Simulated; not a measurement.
# TiO$_{2}$: what the fields show

```xyz
18
Lattice="-0.0005 0.4250 14.1577 -2.9632 0.0001 -0.0001 -0.0001 -4.7019 0.0196" Properties=species:S:1:pos:R:3 pbc="T T T"
Ti   -1.4822   -4.2699   11.9371
Ti   -0.0003   -4.4824    4.8583
Ti   -1.4816   -0.0069    2.2396
Ti   -2.9635    0.2056    9.3184
Ti   -1.4818   -2.1384    7.0883
Ti   -2.9637   -1.9259   14.1671
O    -1.4822   -2.8372   13.2757
O    -0.0003   -3.0498    6.1969
O    -1.4819   -3.6412    3.9159
O    -0.0005   -3.4287   10.9949
O    -1.4821   -3.5271    8.4847
O    -0.0002   -3.7396    1.4059
O    -1.4819   -0.7498    5.6919
O    -0.0005   -0.5373   12.7708
O    -1.4820   -0.6357   10.2606
O    -0.0001   -0.8482    3.1818
O    -1.4817   -1.4396    0.9008
O    -0.0003   -1.2272    7.9797
```

Space group C2/m; a cell that goes back to a database of computed crystals (as listed there, or changed since), not necessarily the ambient phase; computed without spin polarisation.

The calculation used an electronic-structure code, DFT r2SCAN, scalar-relativistic, plane waves, PAW.

The density is the valence pseudo-density of a PAW calculation; it isn't the true density close to the nuclei.

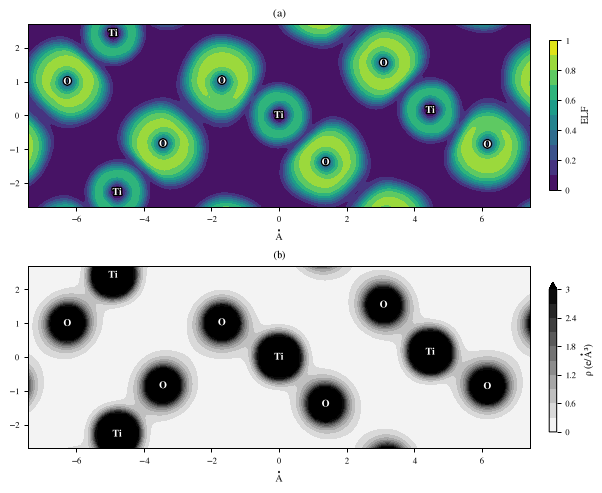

Figure 1. (a) electron localisation function; (b) valence electron density on the (010) plane of the conventional cell.

What do the fields say about this system?

Answer. The section cuts through Ti and O sites. Ti–O (1.96 Å): ρ is about 0.69 e/Å³ halfway; the ELF peaks at about 0.85 in the valence shell of O, 0.6 Å from its nucleus, and is about 0.20 at the midpoint (no shared electron pair shows on this line). Between the atoms the lowest density in this plane is 0.02 e/Å³. The features right at Ti lie inside the PAW spheres, where the map follows smoothed inner orbitals and isn't to be read closely.

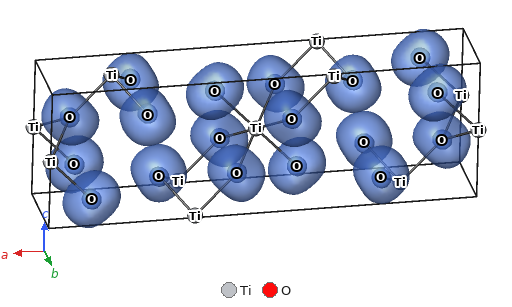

Figure 2. Isosurface of the electron localisation function at 0.65 (blue), seen at an oblique angle. Only the valence region is drawn (cores and ρ < 0.01 e/Å³ removed). Sticks mark near contacts.

Describe the localisation domains.

Answer. The ELF exceeds this value in twelve regions wrapped around O (the valence shell of each), counted in one cell of 18 atoms. Any copies at cell faces, edges or corners count once. Along the contacts the grid gives the following. Ti–O (1.95 Å): the ELF peaks at about 0.80 in the valence shell of O, 0.6 Å from its nucleus, and is about 0.20 at the midpoint: no localised pair shows between them.

Does the calculation make it a metal, or give it a gap?

Answer. It is gapped, with a Kohn–Sham gap of 2.6 eV at the computed k-points (the band edges may lie off the mesh, which would make the gap smaller).
